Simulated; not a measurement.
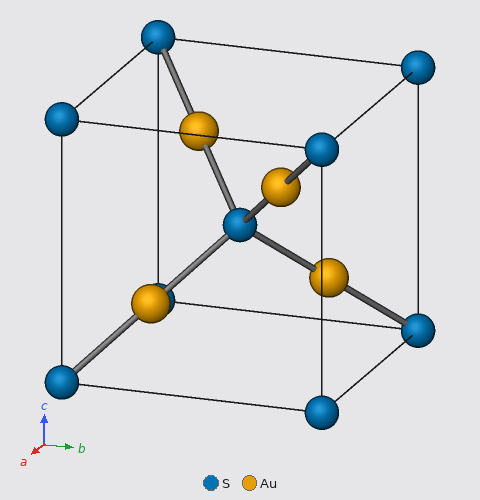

Au2S, space group Pn-3m:1 (No. 224), a = 5.266 Å, b = 5.266 Å, c = 5.266 Å, α = 90.00°, β = 90.00°, γ = 90.00°

| site | Wyckoff | x | y | z |
| --- | --- | --- | --- | --- |
| S | 2a | 0.0000 | 0.0000 | 0.0000 |
| Au | 4c | 0.2500 | 0.2500 | 0.7500 |

Source: the end point of a relaxation with DFT PBE+D3(BJ), scalar-relativistic, plane waves, PAW.

**How is the cell volume shared among the sites in a plain Voronoi partition?**

| site | faces above 1 % of the sphere | volume (Å³) | solid angle by neighbour (%) |
| --- | --- | --- | --- |
| S | 4 | 19.11 | Au 97 S 3 |
| Au | 8 | 26.95 | Au 52 S 48 |

Weighted by multiplicity the volumes add up to the cell volume, 146.0 Å³.

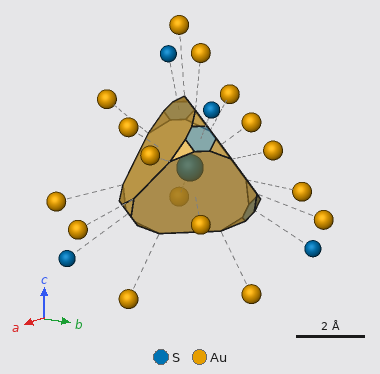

The computed Voronoi cell of S, with the neighbours that bound it.

Time and hardware: the PBE+D3(BJ) cell relaxation behind this (6 atoms in its input) took 28 s on one thread of Arm Neoverse V2, with a peak memory of 0.43 GiB. The host was shared, and the program was a development build.
